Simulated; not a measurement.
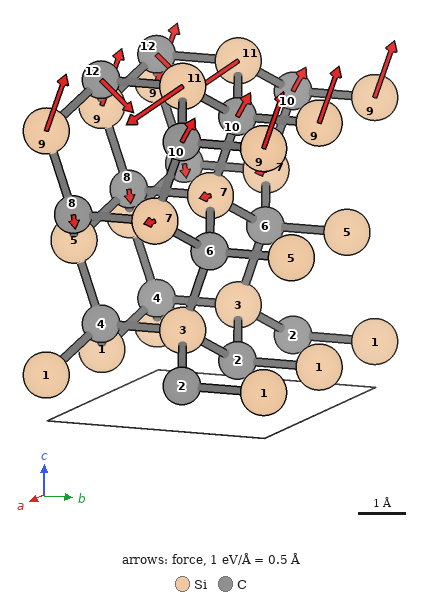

Starting geometry of a slab of composition SiC (cut from the P6_3mc phase) with the computed forces as red arrows. Style: ball-and-stick. Shown: the 2 × 1 repeat of the cell, outlined in the plane, without the vacuum, slightly off an axis.

Case: clean slab, lower half held. The slab is the (1 0 0) face of SiC. 6 atoms are held fixed.

Computed with an electronic-structure code, DFT r2SCAN, scalar-relativistic, plane waves, PAW.

The input:
```yaml
crystal:
  lattice:
    - [3.0751950082, 0.0, 0.0]
    - [0.0, 5.0481668524, 0.0]
    - [0.0, 0.0, 23.2141263304]
  atoms:
    - { symbol: Si, position: [0.0, 0.9953971171, 0.3661563601] }
    - { symbol: C, position: [0.0, 0.6196028829, 0.3661563601] }
    - { symbol: Si, position: [0.5, 0.4953971171, 0.4043974001] }
    - { symbol: C, position: [0.5, 0.1196028829, 0.4043974001] }
    - { symbol: Si, position: [0.5, 0.9953971171, 0.48087948] }
    - { symbol: C, position: [0.5, 0.6196028829, 0.48087948] }
    - { symbol: Si, position: [0.0, 0.4953971171, 0.51912052] }
    - { symbol: C, position: [0.0, 0.1196028829, 0.51912052] }
    - { symbol: Si, position: [0.0, 0.9953971171, 0.5956025999] }
    - { symbol: C, position: [0.0, 0.6196028829, 0.5956025999] }
    - { symbol: Si, position: [0.5, 0.4953971171, 0.6338436399] }
    - { symbol: C, position: [0.5, 0.1196028829, 0.6338436399] }
basis:
  ecutwfc: 500
kpoints:
  mp_grid: { grid: [9, 5, 1] }
hamiltonian:
  xc: r2scan
scf:
  occupations: { method: gaussian, width: 0.05 }
output:
  forces: true
  eigenvalues: true
  write_density: true
  write_potential: true
  elf: true
  volumetric_format: npy
relax:
  adjacent_minimum: "off"
  f_tol: 0.03
  max_steps: 70
  constraints: [{ sites: [0, 1, 2, 3, 4, 5] }]
efield:
  axis: 3
  dipole_correction: true
  ramp_width: 0.04
```

Launched with:
```bash
dft run input.yaml --threads 4 --pin off --max-ram 10240MiB --backend cpu --events-out ev --progress --plain --runs-dir out
```

Question: What follows when this structure is relaxed?

Answer: It isn't relaxed: the largest force vector, on Si11, is 3.28 eV/Å. The final displacements follow the starting forces only in part (cosine between the two patterns 0.82). After 5 geometry steps the energy has fallen by 0.742 eV per cell of the calculation. Largest force component left free by the constraints: 2.7 eV/Å at the start, 0.0053 eV/Å at the end. The largest move is that of Si11, 0.28 Å at 23° to the normal (−c side). Largest moves by element: Si 0.28 Å, C 0.12 Å. The cell stays as it was. Some distances before and after: Si11–C12 1.897 → 1.727 Å, Si7–C10 1.883 → 1.969 Å, Si9–C12 1.883 → 1.815 Å, C8–Si9 1.883 → 1.946 Å. Bond angles that change, for instance: Si7–C10–Si11 109.5° → 98.5°, C10–Si11–C12 109.5° → 117.6°, C12–Si9–C12 109.5° → 115.8°. The run took 110 s on 4 threads of Arm Neoverse V1, on a shared host, peak memory 1.4 GiB.
